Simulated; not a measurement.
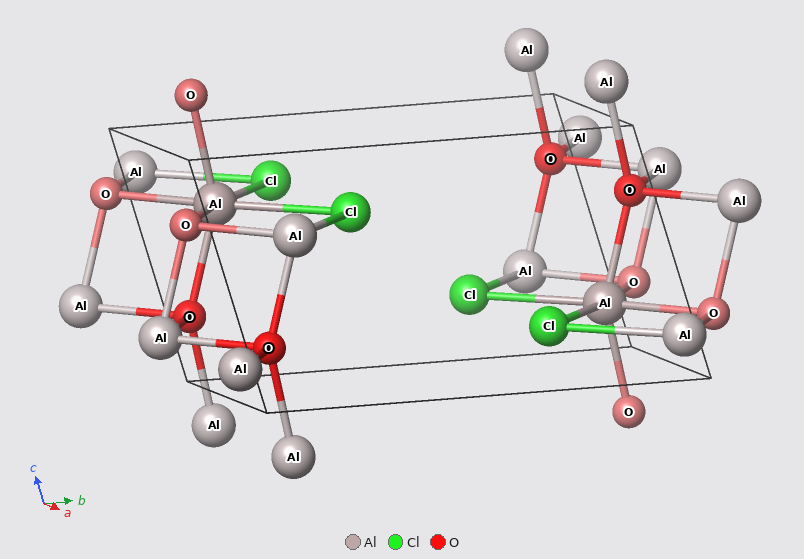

Crystal structure, ball-and-stick style, seen slightly off an axis. One conventional unit cell is framed, with atoms on its boundary repeated. Bonded neighbours in the next cells are drawn too, in fainter colours.

AlClO, space group P2/c (No. 13), a = 3.143 Å, b = 7.784 Å, c = 4.747 Å, α = 90.00°, β = 130.48°, γ = 90.00°. The model was built from a structure based on an entry of the Crystallography Open Database. The cell was then strained or its atoms displaced on purpose. It was run through an electronic-structure code as a DFT input.

This one geometry was computed with an electronic-structure code (DFT, plane waves, PAW) at three levels of theory: PBE, r2SCAN and HSE06.

Question: Which level gives the highest pressure at this volume, and what does that say about its equilibrium volume?

Answer: Highest: PBE (4.4 GPa), which points to the largest equilibrium volume. Lowest, with the smallest volume: r2SCAN (0.9 GPa) and HSE06 (0.6 GPa). Levels within 0.5 GPa of each other can't be told apart.

Question: How does the band gap change with the level of theory?

Answer: PBE: a gap of 5.86 eV, indirect; r2SCAN: a gap of 6.70 eV, indirect; HSE06: a gap of 7.41 eV, indirect.

Question: Collect the results in a table.

Answer:
| level | cutoff (eV) | k-mesh of the run's cell | gap (eV) | pressure (GPa) |
| --- | --- | --- | --- | --- |
| PBE | 420 | 8×8×4 | 5.86 | 4.4 |
| r2SCAN | 500 | 8×8×4 | 6.70 | 0.9 |
| HSE06 | 420 | 6×4×2 | 7.41 | 0.6 |

Gaps are taken on the k-mesh, the band path or extra points of each run.

Wall-clock times with 6 atoms in the input: PBE single point, 6.6 s; r2SCAN single point, 17 s; HSE06 single point, 69 s. They ran on 4 threads of Arm Neoverse N1. Launch command: `dft run input.yaml --threads 4 --pin off --max-ram 4608MiB --backend cpu --events-out ev --progress --plain --runs-dir out`. The times give a sense of scale, and aren't a controlled comparison. The hosts were shared with other jobs. The program was a development build.
